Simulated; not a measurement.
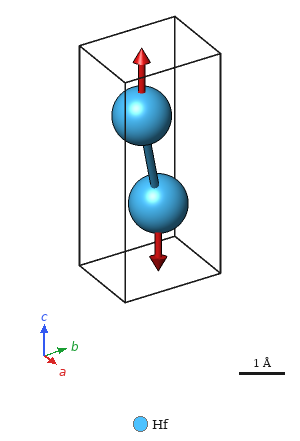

One vibrational mode of crystalline Hf at the zone centre. The red arrows give the relative displacements of the atoms. A ball-and-stick model of the cell of the calculation, seen slightly off an axis.

Theory: DFT PBE, scalar-relativistic, plane waves, PAW.

Input file:
```yaml
crystal:
  lattice:
    - [3.2031670009, 0.0, 0.0]
    - [-1.6015835004, 2.7740239953, 0.0]
    - [0.0, 0.0, 5.0813409743]
  atoms:
    - { symbol: Hf, position: [0.3333333333, 0.6666666667, 0.25] }
    - { symbol: Hf, position: [0.6666666667, 0.3333333333, 0.75] }
basis:
  ecutwfc: 420
kpoints:
  mp_grid: { grid: [18, 18, 8] }
hamiltonian:
  xc: pbe
scf:
  occupations: { method: fermi_dirac, width: 0.15 }
output:
  eigenvalues: true
phonons:
  method: dfpt
  eigenvectors: true
```

Run as
```bash
dft run input.yaml --threads 1 --pin off --max-ram 3072MiB --backend cpu --events-out ev --progress --plain --runs-dir out
```

The frequencies depend somewhat on the k-mesh and the smearing.

Give the symmetry, activity and frequency of this mode.

This is the B₁g mode at 3.14 THz, the highest optical level, silent by symmetry (neither infrared- nor Raman-active). All motion is along c; atoms of one kind move against one another, with no net shift of their sublattice.

Run time: the PBE phonon run behind this took 98 s of wall time on one thread of Intel Xeon 6975P-C (Granite Rapids), with a peak memory of 2 GiB. The host was shared, and the program was a development build.
